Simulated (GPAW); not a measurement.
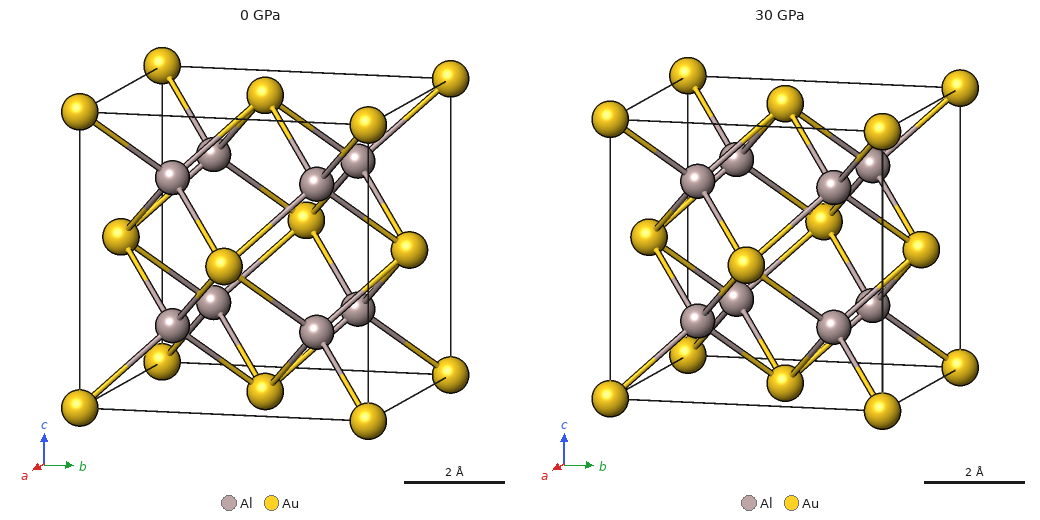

Al2Au, fluorite (CaF₂ type), space group Fm-3m (No. 225), relaxed (cell and atoms) under a series of hydrostatic pressures; the conventional cell is drawn at the lowest and the highest, to one scale (sticks follow a distance rule). The start was a structure as deposited in the Crystallography Open Database.

Alike in all runs: GPAW 26.7.0; functional PBEsol; potentials PAW data sets generated in the run's folder for this functional; cutoff 600 eV; k mesh 8 × 8 × 8 on the run's cell of 3 atoms; occupations fermi-dirac, width 0.05 eV; no spin polarisation; no spin-orbit coupling.

```tsv
pressure (GPa)	volume (Å³/atom)	a (Å)
0.0	18.072	6.008
2.0	?	?
5.0	17.369	5.929
9.9	16.801	5.864
20.0	15.893	5.756
30.0	15.192	5.670
```

Question: What equation of state do the given rows imply, and what volume does it predict for the missing row?

Answer: The fit gives V0 = 18.07 Å³/atom, B0 = 115 GPa and B0′ = 4.6, which puts the volume at 2.0 GPa at 17.77 Å³/atom. The run gave volume 17.768 Å³/atom; a 5.974 Å.

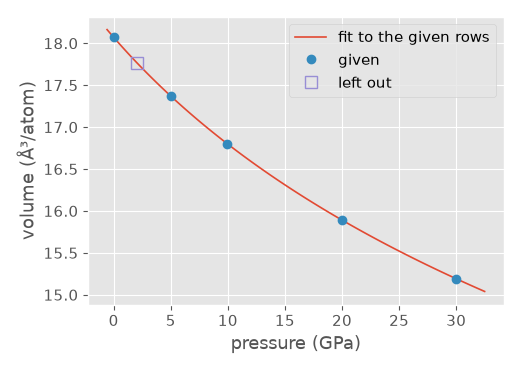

Volume against pressure, with the fit. The structure was kept in its own symmetry, so a change to another phase within this range wouldn't be seen.

Caveat: later steps reuse the first step's grids; spin-orbit coupling is left out, which matters for Au, if less for volumes and forces than for levels.

Time and hardware: 6 timed runs behind this (PBEsol cell relaxation; inputs of 3 atoms) took 47 to 82 s of wall time each (median 65 s), on one thread of Arm Neoverse V2. The hosts were shared with other jobs, which can slow a run.
